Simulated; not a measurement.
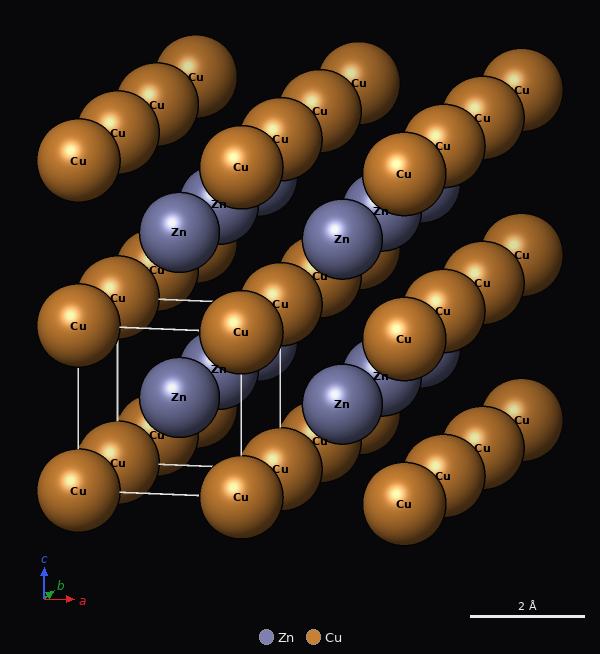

This is a symmetric starting cell of ZnCu. Style: spheres-only. Shown: the cell of the calculation, repeated 2 × 3 × 2 with one cell outlined, slightly off an axis.

Computed with DFT PBEsol, scalar-relativistic, plane waves, PAW. Settings: plane-wave cutoff 420 eV; k-point mesh 14 × 14 × 14; occupations gaussian; smearing width 0.1 eV; no spin polarisation.

The variant: All lengths are scaled by −3.5 % (volume −10.3 %), the atoms keeping their fractional coordinates. No relaxation follows. The starting cell wasn't computed here and needn't be at equilibrium, so the pressure needn't be due to the change alone.

Input file:
```yaml
crystal:
  lattice:
    - [2.8406292, 0.0, 0.0]
    - [0.0, 2.8406292, 0.0]
    - [0.0, 0.0, 2.8406292]
  atoms:
    - { symbol: Zn, position: [0.5, 0.5, 0.5] }
    - { symbol: Cu, position: [0.0, 0.0, 0.0] }
basis:
  ecutwfc: 420
kpoints:
  mp_grid: { grid: [14, 14, 14] }
hamiltonian:
  xc: pbesol
scf:
  occupations: { method: gaussian, width: 0.1 }
output:
  forces: true
  stress: true
  eigenvalues: true
  populations: true
```

### What is the effect?

Some distances before and after: Cu–Zn 2.550 → 2.460 Å. The space group stays Pm-3m (No. 221). The pressure is 11.5 GPa (not all of it need come from the change, since the unchanged cell can be under pressure at this level too). All forces vanish by symmetry.

The changed structure in the same view:

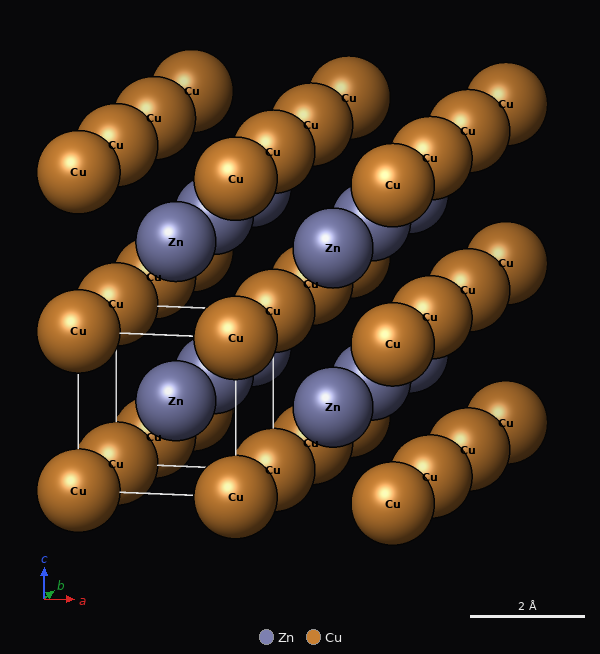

Run time: the PBEsol single point behind this (2 atoms in its input) took 3 s (wall time) on one thread (processor not recorded). The program was a development build.
